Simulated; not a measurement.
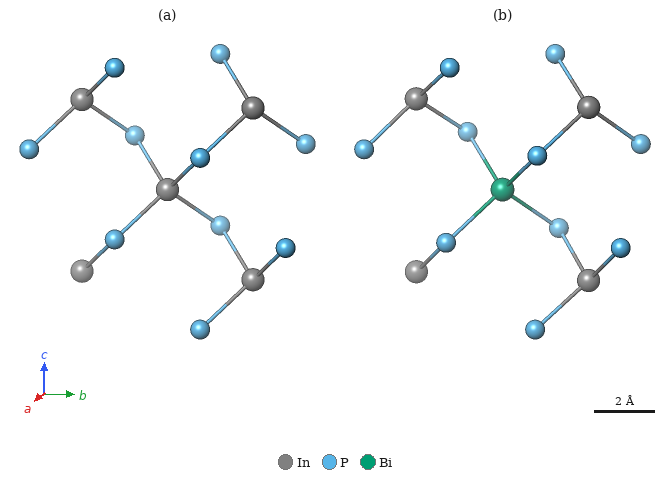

Left: perfect InP. Right: the same region with one point defect, after relaxing the atoms in a supercell of 54 sites. Style: ball-and-stick. Shown: the atoms within 5.4 Å of one point, in a slice 4.2 Å thick across the line of sight, slightly off an axis.

The calculation used DFT, PBE, plane-wave PAW, default files, scalar-relativistic. (plane-wave cutoff 420 eV; k-point mesh 2 × 2 × 2; occupations fermi dirac; smearing width 0.01 eV; no spin polarisation) The axes drawn are those of the host's conventional cell.

**What kind of defect was made?**

An indium atom is replaced by bismuth.

The charge state of the cell is 0.

**How does the lattice respond?**

In the host the In atom has 4 P at 2.54 Å; the Bi atom ends with 4 P at 2.71 Å. Of the host's atoms, a phosphorus atom moves furthest from its site, by 0.17 Å. Relaxing the atoms from the host's sites lowers the energy by 0.57 eV.

Timing: the run behind this (54 atoms in its input) took 1.8 min (wall time) on 4 threads of Arm Neoverse V1, with a peak memory of 6.4 GiB. The machine was shared, so the time is rough. The program was a development build.
